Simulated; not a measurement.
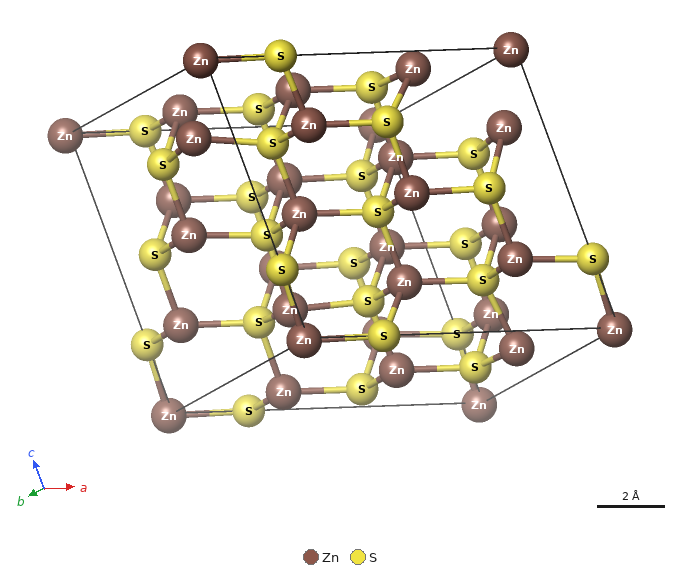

*The structure as given in the input (ball-and-stick view of the cell of the calculation, seen at an oblique angle).*

Near neighbours in the crystal (not all of them lie inside the picture): Zn has 3 S at 2.41 Å; Zn has 4 S at 2.36 to 2.38 Å; S has 4 Zn at 2.36 to 2.41 Å.

## Run report: Zn16S15 (charge +1), geometry relaxation (part 1 of 3)

System: Zn16S15 (defect cell, 31 atoms in the cell, total charge +1).
Method: DFT PBE, scalar-relativistic, plane waves, PAW, spin-polarised.

The structure derives from a Materials Project entry. It belongs to a series of runs on one base structure; here: S vacancy (site d), charge +1, atoms relaxed at the host's cell.

### The input
```yaml
crystal:
  lattice:
    - [-5.4423087469, -5.4423087469, 5.4423087469]
    - [5.4423087469, 5.4423087469, 5.4423087469]
    - [-5.4423087469, 5.4423087469, -5.4423087469]
  atoms:
    - { symbol: Zn, position: [0.219589604, 0.469589604, 0.219589604], spin: 0.25 }
    - { symbol: Zn, position: [0.5015005483, 0.4978261782, 0.0] }
    - { symbol: Zn, position: [0.2478261782, 0.7515005483, 0.0] }
    - { symbol: Zn, position: [0.7521738218, 0.50367437, 0.7521738218] }
    - { symbol: Zn, position: [0.4984994517, 0.7484994517, 0.74632563] }
    - { symbol: Zn, position: [0.25367437, 0.0021738218, 0.7521738218] }
    - { symbol: Zn, position: [0.0, 0.4978261782, 0.5015005483] }
    - { symbol: Zn, position: [0.74632563, 0.7484994517, 0.4984994517] }
    - { symbol: Zn, position: [0.4984994517, -0.00367437, 0.4984994517] }
    - { symbol: Zn, position: [0.2478261782, 0.25, 0.5015005483] }
    - { symbol: Zn, position: [0.0, 0.7515005483, 0.2478261782] }
    - { symbol: Zn, position: [0.7521738218, 0.0021738218, 0.25367437] }
    - { symbol: Zn, position: [0.5015005483, 0.25, 0.2478261782] }
    - { symbol: Zn, position: [0.0, 0.030410396, 0.0], spin: 0.25 }
    - { symbol: Zn, position: [0.780410396, 0.25, 0.0], spin: 0.25 }
    - { symbol: Zn, position: [0.0, 0.25, 0.780410396], spin: 0.25 }
    - { symbol: S, position: [0.2455082411, 0.25, 0.7536504052] }
    - { symbol: S, position: [0.0, 0.4955082411, 0.7536504052] }
    - { symbol: S, position: [0.5, 0.25, 0.5] }
    - { symbol: S, position: [0.2463495948, 0.4963495948, 0.4918578359] }
    - { symbol: S, position: [0.0, 0.75, 0.5] }
    - { symbol: S, position: [0.7536504052, 0.25, 0.2455082411] }
    - { symbol: S, position: [0.4918578359, 0.4963495948, 0.2463495948] }
    - { symbol: S, position: [0.2463495948, 0.7418578359, 0.2463495948] }
    - { symbol: S, position: [0.0, 0.0036504052, 0.2455082411] }
    - { symbol: S, position: [0.7536504052, 0.4955082411, 0.0] }
    - { symbol: S, position: [0.5, 0.75, 0.0] }
    - { symbol: S, position: [0.2455082411, 0.0036504052, 0.0] }
    - { symbol: S, position: [0.7544917589, 0.7581421641, 0.7544917589] }
    - { symbol: S, position: [0.5081421641, 0.0044917589, 0.7544917589] }
    - { symbol: S, position: [0.7544917589, 0.0044917589, 0.5081421641] }
  host:
    lattice:
      - [0.0, 2.7211543734, 2.7211543734]
      - [2.7211543734, 0.0, 2.7211543734]
      - [2.7211543734, 2.7211543734, 0.0]
    atoms:
      - { symbol: Zn, position: [0.0, 0.0, 0.0] }
      - { symbol: S, position: [0.25, 0.25, 0.25] }
total_charge: 1
basis:
  ecutwfc: 420
  xc_grid: 2
kpoints:
  mp_grid: { grid: [2, 2, 2], shift: [0.5, 0.5, 0.5] }
hamiltonian:
  xc: pbe
scf:
  occupations: { method: gaussian, width: 0.01 }
output:
  forces: true
  stress: false
  eigenvalues: true
  populations: true
  charged_corrections:
    defect_position: [0.0, 0.25, 0.0]
    epsilon: [[9.3732, 0.0, 0.0], [0.0, 9.3732, 0.0], [0.0, 0.0, 9.3732]]
  write_density: true
  write_potential: true
  elf: true
  volumetric_format: npy
magnetization:
  spin_polarized: true
relax:
  adjacent_minimum: "off"
  f_tol: 0.025
  max_steps: 45
```

Machine: 4 threads of Arm Neoverse V2, 24 GiB of memory available, shared host.

Launched with:
```bash
dft run input.yaml --threads 4 --pin off --max-ram 6144MiB --backend cpu --events-out ev --progress --plain --runs-dir out
```

### The program's output
```
Engine: dft, aarch64-unknown-linux-gnu
Pseudopotentials: kind: paw
Pseudopotential: Zn, paw, valence charge 12, recommended cutoff 420 eV (normal), Zn.paw
Pseudopotential: S, paw, valence charge 6, recommended cutoff 420 eV (normal), S.paw
Functional definition: PBE
  parameter kappa = 0.804
  parameter beta = 0.06672455060314922
  exchange = pbe_x(kappa = kappa, mu = beta*pi^2/3)
  correlation = pbe_c(beta = beta)
Crystal: 31 atoms, lattice volume = 644.777 Å³
Basis set: ecut = 420 eV, 12623 PW (Γ), exchange–correlation on 128×128×128 points (8 copies of the dense FFT grid, shifted against one another)
Bands: 172, of which v1, the nominal top of the filled ones, is band 141 counted from 1 (140 counted from 0)
Symmetry: 24 space group operations
Space group: I-43m (ITA 217), of the structure as read, at distance tolerance 8.6e-5 Å
Magnetic group: BNS 217.78 (UNI 1580), of the structure as read, at distance tolerance 8.6e-5 Å
k-points: 2 of 8 (time reversal used)
Non-local potential: Zn, projectors of the file, l = 0: 2, l = 1: 2, l = 2: 3, l = 3: 1
Non-local potential: S, projectors of the file, l = 0: 2, l = 1: 2, l = 2: 2
PAW form: soft (Blöchl's): semilocal exchange-correlation on the pseudo side does not see the compensation charge
PAW one-centre angular grid: Zn, 590 points (default); XC on 64 Gauss nodes
PAW one-centre angular grid: S, 110 points (default); XC on 64 Gauss nodes
Initial density: superposition of atomic densities (chi_scale 0.1, normalization cell, long waves kept (reshape's long-wave potential 0.15 eV rms))
Starting moments: Σ|m| = 1 μB on 4 of 31 sites
Initial wavefunctions: pseudopotential atomic-orbital guess
Functional: x = pbe(κ = 0.804, μ = 0.2195149727645171), c = pbe(β = 0.06672455060314922)
SCF iter   1: F=—  HF=-66665.892737 eV  |F-HF|=—  |Δ(HF+E_count)|=         —  Δρ=2.98e-2 (↑2.27e-2 ↓2.98e-2)  dr2=8.94e0  dr2_m=4.64e-1  M=0.500 μB ∫|m|=0.501 μB  β_m=0.30  ethr=3.10e-3  ⟨swp⟩=6.0  Hψ=2718  notcnv=0  defer=20
preconditioner: auto → Resta (q_TF=auto, 2.376 Å⁻¹)  ε∞=6.0  [insulator: Δε(μ)=0.040 eV  Ē_g=10.928 eV  σ=0.010 eV  W_gap=0.67  n_scr=140 (ndim 8)  ℏωp=24.5 eV  f_vac=0.000  D(μ)=38.57/eV (n_scr^D=380)  ε∞_Penn≈6.0]
spin=Collinear: Resta preconditioning applied to the charge; magnetization (m = ρ↑ − ρ↓) channel mixes plain (no charge-response kernel on spin).
SCF iter   2: F=—  HF=-66664.085324 eV  |F-HF|=—  |Δ(HF+E_count)|=    1.81e0  Δρ=1.71e-2 (↑1.30e-2 ↓1.71e-2)  dr2=3.20e0  dr2_m=2.33e-1  M=0.500 μB ∫|m|=0.502 μB  β_m=0.30  ethr=3.10e-3  ⟨swp⟩=3.0  Hψ=1137  notcnv=0  defer=98
SCF iter   3: F=—  HF=-66663.289813 eV  |F-HF|=—  |Δ(HF+E_count)|=   7.96e-1  Δρ=6.52e-3 (↑6.07e-3 ↓6.52e-3)  dr2=4.59e-1  dr2_m=1.16e-1  M=0.500 μB ∫|m|=0.503 μB  β_m=0.30  ethr=1.14e-3  ⟨swp⟩=2.2  Hψ=1099  notcnv=0  defer=100
SCF iter   4: F=—  HF=-66663.284613 eV  |F-HF|=—  |Δ(HF+E_count)|=   5.20e-3  Δρ=4.33e-3 (↑4.33e-3 ↓3.10e-3)  dr2=6.79e-2  dr2_m=6.00e-2  M=0.500 μB ∫|m|=0.504 μB  β_m=0.30  ethr=1.63e-4  ⟨swp⟩=2.0  Hψ=1318  notcnv=0  defer=102
SCF iter   5: F=—  HF=-66663.306388 eV  |F-HF|=—  |Δ(HF+E_count)|=   2.18e-2  Δρ=2.95e-3 (↑2.95e-3 ↓2.15e-3)  dr2=2.14e-2  dr2_m=3.07e-2  M=0.500 μB ∫|m|=0.505 μB  β_m=0.30  ethr=2.42e-5  ⟨swp⟩=3.0  Hψ=1166  notcnv=0  defer=102
SCF iter   6: F=—  HF=-66663.312711 eV  |F-HF|=—  |Δ(HF+E_count)|=   6.32e-3  Δρ=1.82e-3 (↑1.82e-3 ↓1.58e-3)  dr2=4.57e-3  dr2_m=1.57e-2  M=0.500 μB ∫|m|=0.507 μB  β_m=0.30  ethr=7.62e-6  ⟨swp⟩=2.0  Hψ=792  notcnv=0  defer=102
SCF iter   7: F=—  HF=-66663.317779 eV  |F-HF|=—  |Δ(HF+E_count)|=   5.07e-3  Δρ=1.25e-3 (↑1.11e-3 ↓1.25e-3)  dr2=5.48e-4  dr2_m=8.07e-3  M=0.500 μB ∫|m|=0.508 μB  β_m=0.30  ethr=1.62e-6  ⟨swp⟩=2.0  Hψ=1172  notcnv=0  defer=102
Mixer restart at iter 7: flushing history
spin-set hold released at iteration 7 (site moments contracting): the magnetisation degrees of freedom join the quasi-Newton model from the next iteration; the mixer history was flushed
SCF iter   8: F=—  HF=-66663.318492 eV  |F-HF|=—  |Δ(HF+E_count)|=   7.12e-4  Δρ=9.53e-4 (↑7.61e-4 ↓9.53e-4)  dr2=5.78e-4  dr2_m=4.15e-3  M=0.500 μB ∫|m|=0.510 μB  β_m=0.65  ethr=1.95e-7  ⟨swp⟩=2.0  Hψ=1097  notcnv=0  defer=102
SCF iter   9: F=—  HF=-66663.319685 eV  |F-HF|=—  |Δ(HF+E_count)|=   1.19e-3  Δρ=1.82e-4 (↑1.82e-4 ↓1.45e-4)  dr2=3.37e-4  dr2_m=5.91e-6  M=0.500 μB ∫|m|=0.515 μB  β_m=0.51  ethr=1.95e-7  ⟨swp⟩=2.5  Hψ=1159  notcnv=0  defer=102
SCF iter  10: F=—  HF=-66663.319413 eV  |F-HF|=—  |Δ(HF+E_count)|=   2.73e-4  Δρ=2.14e-5 (↑2.08e-5 ↓2.14e-5)  dr2=9.75e-6  dr2_m=1.03e-6  M=0.500 μB ∫|m|=0.516 μB  β_m=0.76  ethr=1.20e-7  ⟨swp⟩=2.0  Hψ=1089  notcnv=0  defer=102
SCF iter  11: F=—  HF=-66663.319431 eV  |F-HF|=—  |Δ(HF+E_count)|=   1.77e-5  Δρ=1.13e-5 (↑1.09e-5 ↓1.13e-5)  dr2=1.97e-6  dr2_m=1.46e-7  M=0.500 μB ∫|m|=0.516 μB  β_m=0.88  ethr=3.47e-9  ⟨swp⟩=18.0  Hψ=7485  notcnv=0
SCF iter  12: F=-66663.319437 eV  HF=-66663.319436 eV  |F-HF|=3.67e-7  |Δ(HF+E_count)|=   5.77e-6  Δρ=3.64e-6 (↑3.64e-6 ↓3.32e-6)  dr2=3.48e-7  dr2_m=3.77e-9  M=0.500 μB ∫|m|=0.517 μB  ethr=6.99e-10  ⟨swp⟩=10.2  Hψ=4932  notcnv=0
SCF 1 converged in 12 iterations: F = -66663.319437 eV  dr2 = 3.48e-7
  greatest PAW one-centre occupation: 0.984 electrons in one spin orbital (limit 2), on the Zn atom at site 0 (counted from 0), in its partial waves of l = 2
relax step   1: F+E_penalty+E_count = -66663.31943671 eV  Δ(F+E_penalty+E_count) = +0.000e0 eV  max|allowed force component| = 5.297e-1 eV/Å  Δτ_max = 0.0000 Å  (12 SCF iters, dr2 threshold 1.56e-5 eV, accepted)
Initial density: handed on by an earlier stage of this run
Starting moments: Σ|m| = 1 μB on 4 of 31 sites; this step starts from the density that it was given
Initial wavefunctions: those handed on with the density
iter 1 solved again at ethr=1.36e-4 eV; its pass at ethr=3.10e-3 eV (dr2=3.81e-1 eV) is discarded
SCF iter   1: F=—  HF=-66663.945166 eV  |F-HF|=—  |Δ(HF+E_count)|=         —  Δρ=1.01e-2 (↑2.92e-3 ↓1.01e-2)  dr2=3.89e-1  dr2_m=1.61e-1  M=0.506 μB ∫|m|=0.524 μB  β_m=0.30  ethr=1.36e-4  ⟨swp⟩=1.5  Hψ=2684  notcnv=0  defer=102
preconditioner: auto → Resta (q_TF=auto, 2.376 Å⁻¹)  ε∞=6.6  [insulator: Δε(μ)=0.204 eV  Ē_g=10.355 eV  σ=0.010 eV  W_gap=0.67  n_scr=140 (ndim 8)  ℏωp=24.5 eV  f_vac=0.028  D(μ)=39.45/eV (n_scr^D=380)  ε∞_Penn≈6.6]
spin=Collinear: Resta preconditioning applied to the charge; magnetization (m = ρ↑ − ρ↓) channel mixes plain (no charge-response kernel on spin).
SCF iter   2: F=—  HF=-66663.882792 eV  |F-HF|=—  |Δ(HF+E_count)|=   6.24e-2  Δρ=6.78e-3 (↑2.03e-3 ↓6.78e-3)  dr2=1.61e-1  dr2_m=7.99e-2  M=0.557 μB ∫|m|=0.572 μB  β_m=0.57  ethr=1.36e-4  ⟨swp⟩=2.0  Hψ=1110  notcnv=0  defer=102
SCF iter   3: F=—  HF=-66663.867539 eV  |F-HF|=—  |Δ(HF+E_count)|=   1.53e-2  Δρ=1.43e-3 (↑1.12e-3 ↓1.43e-3)  dr2=7.60e-3  dr2_m=5.98e-3  M=0.999 μB ∫|m|=1.007 μB  β_m=0.51  ethr=5.75e-5  ⟨swp⟩=3.0  Hψ=1134  notcnv=0  defer=102
SCF iter   4: F=—  HF=-66663.879330 eV  |F-HF|=—  |Δ(HF+E_count)|=   1.18e-2  Δρ=6.47e-4 (↑6.47e-4 ↓5.70e-4)  dr2=1.15e-3  dr2_m=1.98e-3  M=1.000 μB ∫|m|=1.015 μB  β_m=0.76  ethr=2.71e-6  ⟨swp⟩=2.8  Hψ=1247  notcnv=0  defer=102
SCF iter   5: F=—  HF=-66663.891297 eV  |F-HF|=—  |Δ(HF+E_count)|=   1.20e-2  Δρ=1.87e-4 (↑1.47e-4 ↓1.87e-4)  dr2=9.11e-5  dr2_m=1.36e-4  M=1.000 μB ∫|m|=1.044 μB  β_m=0.74  ethr=4.09e-7  ⟨swp⟩=3.0  Hψ=1427  notcnv=0  defer=106
SCF iter   6: F=—  HF=-66663.891645 eV  |F-HF|=—  |Δ(HF+E_count)|=   3.48e-4  Δρ=4.28e-5 (↑3.78e-5 ↓4.28e-5)  dr2=2.06e-5  dr2_m=6.94e-6  M=1.000 μB ∫|m|=1.040 μB  β_m=0.87  ethr=6.24e-9  ⟨swp⟩=16.2  Hψ=7208  notcnv=0
SCF iter   7: F=—  HF=-66663.891675 eV  |F-HF|=—  |Δ(HF+E_count)|=   2.93e-5  Δρ=3.32e-5 (↑3.30e-5 ↓3.32e-5)  dr2=1.67e-5  dr2_m=2.57e-8  M=1.000 μB ∫|m|=1.039 μB  β_m=0.66  ethr=6.24e-9  ⟨swp⟩=11.5  Hψ=6276  notcnv=0
SCF iter   8: F=-66663.891667 eV  HF=-66663.891666 eV  |F-HF|=1.26e-6  |Δ(HF+E_count)|=   8.62e-6  Δρ=7.31e-6 (↑7.31e-6 ↓5.54e-6)  dr2=2.27e-6  dr2_m=4.16e-8  M=1.000 μB ∫|m|=1.039 μB  ethr=5.95e-9  ⟨swp⟩=10.0  Hψ=6036  notcnv=0
SCF 2 converged in 8 iterations: F = -66663.891667 eV  dr2 = 2.27e-6
[... from here on the iterations of each SCF are left out, up to the last one ...]
relax step   2: F+E_penalty+E_count = -66663.89166723 eV  Δ(F+E_penalty+E_count) = -5.722e-1 eV  max|allowed force component| = 3.873e-1 eV/Å  Δτ_max = 0.1949 Å  (8 SCF iters, dr2 threshold 1.75e-5 eV, accepted)
preconditioner: auto → Resta (q_TF=auto, 2.376 Å⁻¹)  ε∞=6.6  [insulator: Δε(μ)=0.311 eV  Ē_g=10.396 eV  σ=0.010 eV  W_gap=1.00  n_scr=140 (ndim 8)  ℏωp=24.5 eV  f_vac=0.036  D(μ)=0.00/eV (n_scr^D=0)  ε∞_Penn≈6.6]
spin=Collinear: Resta preconditioning applied to the charge; magnetization (m = ρ↑ − ρ↓) channel mixes plain (no charge-response kernel on spin).
SCF 3 converged in 8 iterations: F = -66664.178193 eV  dr2 = 2.07e-6
relax step   3: F+E_penalty+E_count = -66664.17819266 eV  Δ(F+E_penalty+E_count) = -2.865e-1 eV  max|allowed force component| = 1.544e-1 eV/Å  Δτ_max = 0.1981 Å  (8 SCF iters, dr2 threshold 9.37e-6 eV, accepted)
preconditioner: auto → Resta (q_TF=auto, 2.376 Å⁻¹)  ε∞=6.5  [insulator: Δε(μ)=0.316 eV  Ē_g=10.410 eV  σ=0.010 eV  W_gap=1.00  n_scr=140 (ndim 8)  ℏωp=24.5 eV  f_vac=0.043  D(μ)=0.00/eV (n_scr^D=0)  ε∞_Penn≈6.5]
spin=Collinear: Resta preconditioning applied to the charge; magnetization (m = ρ↑ − ρ↓) channel mixes plain (no charge-response kernel on spin).
SCF 4 converged in 8 iterations: F = -66664.222142 eV  dr2 = 1.01e-6
  greatest PAW one-centre occupation: 0.985 electrons in one spin orbital (limit 2), on the Zn atom at site 14 (counted from 0), in its partial waves of l = 2
relax step   4: F+E_penalty+E_count = -66664.22214188 eV  Δ(F+E_penalty+E_count) = -4.395e-2 eV  max|allowed force component| = 4.074e-2 eV/Å  Δτ_max = 0.1103 Å  (8 SCF iters, dr2 threshold 3.79e-6 eV, accepted)
SCF iter   1: F=—  HF=-66664.233651 eV  |F-HF|=—  |Δ(HF+E_count)|=         —  Δρ=2.15e-3 (↑7.38e-4 ↓2.15e-3)  dr2=1.39e-2  dr2_m=8.85e-3  M=1.000 μB ∫|m|=1.046 μB  β_m=0.30  ethr=4.16e-5  ⟨swp⟩=5.0  Hψ=1542  notcnv=0  defer=104
preconditioner: auto → Resta (q_TF=auto, 2.376 Å⁻¹)  ε∞=6.6  [insulator: Δε(μ)=0.350 eV  Ē_g=10.405 eV  σ=0.010 eV  W_gap=1.00  n_scr=140 (ndim 8)  ℏωp=24.5 eV  f_vac=0.038  D(μ)=0.00/eV (n_scr^D=0)  ε∞_Penn≈6.6]
spin=Collinear: Resta preconditioning applied to the charge; magnetization (m = ρ↑ − ρ↓) channel mixes plain (no charge-response kernel on spin).
SCF iter   2: F=—  HF=-66664.232258 eV  |F-HF|=—  |Δ(HF+E_count)|=   1.39e-3  Δρ=1.49e-3 (↑5.34e-4 ↓1.49e-3)  dr2=6.42e-3  dr2_m=4.38e-3  M=1.000 μB ∫|m|=1.045 μB  β_m=0.63  ethr=4.94e-6  ⟨swp⟩=2.0  Hψ=812  notcnv=0  defer=104
SCF iter   3: F=—  HF=-66664.231735 eV  |F-HF|=—  |Δ(HF+E_count)|=   5.23e-4  Δρ=1.24e-4 (↑1.24e-4 ↓1.14e-4)  dr2=3.49e-4  dr2_m=1.03e-5  M=1.000 μB ∫|m|=1.043 μB  β_m=0.59  ethr=2.28e-6  ⟨swp⟩=2.0  Hψ=1108  notcnv=0  defer=104
SCF iter   4: F=—  HF=-66664.231654 eV  |F-HF|=—  |Δ(HF+E_count)|=   8.06e-5  Δρ=5.81e-5 (↑5.81e-5 ↓4.77e-5)  dr2=1.32e-4  dr2_m=2.86e-6  M=1.000 μB ∫|m|=1.043 μB  β_m=0.74  ethr=1.24e-7  ⟨swp⟩=2.0  Hψ=1075  notcnv=0  defer=104
SCF iter   5: F=—  HF=-66664.231647 eV  |F-HF|=—  |Δ(HF+E_count)|=   6.81e-6  Δρ=1.95e-5 (↑1.69e-5 ↓1.95e-5)  dr2=1.73e-5  dr2_m=2.18e-7  M=1.000 μB ∫|m|=1.043 μB  β_m=0.84  ethr=4.70e-8  ⟨swp⟩=2.0  Hψ=1071  notcnv=0  defer=104
SCF iter   6: F=—  HF=-66664.231930 eV  |F-HF|=—  |Δ(HF+E_count)|=   2.83e-4  Δρ=7.15e-6 (↑6.92e-6 ↓7.15e-6)  dr2=2.19e-6  dr2_m=2.71e-9  M=1.000 μB ∫|m|=1.043 μB  β_m=0.92  ethr=6.15e-9  ⟨swp⟩=3.0  Hψ=1321  notcnv=0  defer=104
SCF iter   7: F=—  HF=-66664.231931 eV  |F-HF|=—  |Δ(HF+E_count)|=   8.25e-7  Δρ=8.23e-6 (↑8.19e-6 ↓8.23e-6)  dr2=1.12e-6  dr2_m=1.98e-10  M=1.000 μB ∫|m|=1.043 μB  β_m=0.92  ethr=7.78e-10  ⟨swp⟩=2.0  Hψ=1086  notcnv=0  defer=104
SCF iter   8: F=-66664.231931 eV  HF=-66664.231931 eV  |F-HF|=1.41e-8  |Δ(HF+E_count)|=   6.21e-7  Δρ=1.30e-6 (↑1.30e-6 ↓1.25e-6)  dr2=5.55e-8  dr2_m=1.38e-10  M=1.000 μB ∫|m|=1.043 μB  ethr=3.56e-11  ⟨swp⟩=12.5  Hψ=5398  notcnv=0
SCF 5 converged in 8 iterations: F = -66664.231931 eV  dr2 = 5.55e-8
  greatest PAW one-centre occupation: 0.985 electrons in one spin orbital (limit 2), on the Zn atom at site 15 (counted from 0), in its partial waves of l = 2
relax step   5: F+E_penalty+E_count = -66664.23193053 eV  Δ(F+E_penalty+E_count) = -9.789e-3 eV  max|allowed force component| = 2.828e-3 eV/Å  Δτ_max = 0.0426 Å  (8 SCF iters, accepted)
```

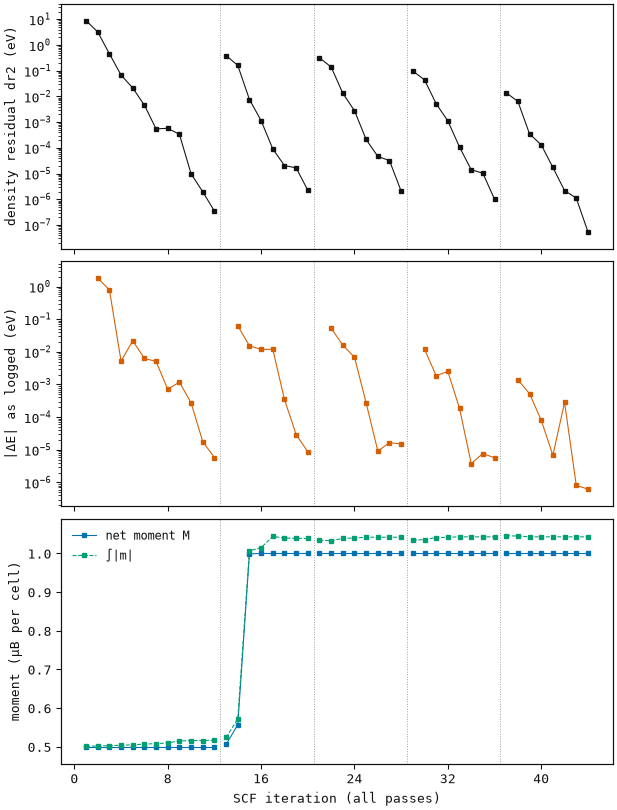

*Convergence of the self-consistent field: density residual dr2, size of the energy change and magnetic moment against the SCF iteration. The dotted lines part the SCF passes of the relaxation: geometry steps, rejected trials and re-solves on a re-selected basis.*

The 5 passes take 8 to 12 iterations each, 44 in all. The net moment goes from 0.5 to 1.0 μB per cell.

Timing: the PBE relaxation behind this (31 atoms in its input) took 2.3 min of wall time on 4 threads of Arm Neoverse V2. The machine was shared, and the program was a development build.
